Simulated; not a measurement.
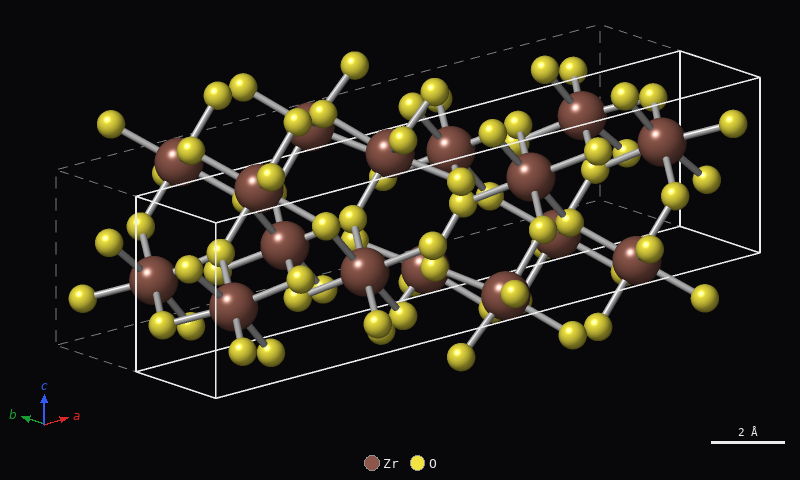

The crystal in a ball-and-stick representation, seen from a general direction. A block of 1×2×1 cells is shown, with one conventional unit cell in solid outline. Some neighbours outside the box are added. Cell: a = 20.084 Å, b = 3.287 Å, c = 5.048 Å, α = 90.00°, β = 90.00°, γ = 90.00°.

What does the picture show?

The compound is ZrO$_{2}$. The structure has Pnma (No. 62) symmetry and a primitive orthorhombic lattice. It has 24 atoms to the cell (8 Zr, 16 O). The neighbours of Zr are six O in a distorted octahedral arrangement at about 2.1 to 2.2 Å. O is linked to three Zr at about 2.1 to 2.2 Å. Some metal-metal contacts may not be counted. The bonds build a three-dimensional framework.

The structure comes from a structure listed in the Materials Project. Earlier steps of the study may have refined or changed the cell and positions. A calculation with the program used it as input.

At this level of theory the cell isn't at rest (stretched, at -7 GPa), so its distances can differ from those at equilibrium, the more so the softer the solid.

Time and hardware: the run behind this (24 atoms in its input) needed 51 s on one thread of AMD EPYC 9R45 (Zen 5), with a peak memory of 1.7 GiB. Command: `dft run input.yaml --threads 1 --pin off --max-ram 3072MiB --backend cpu --events-out ev --progress --plain --runs-dir out`. The host was shared, so the time is rough. The program was a development build.
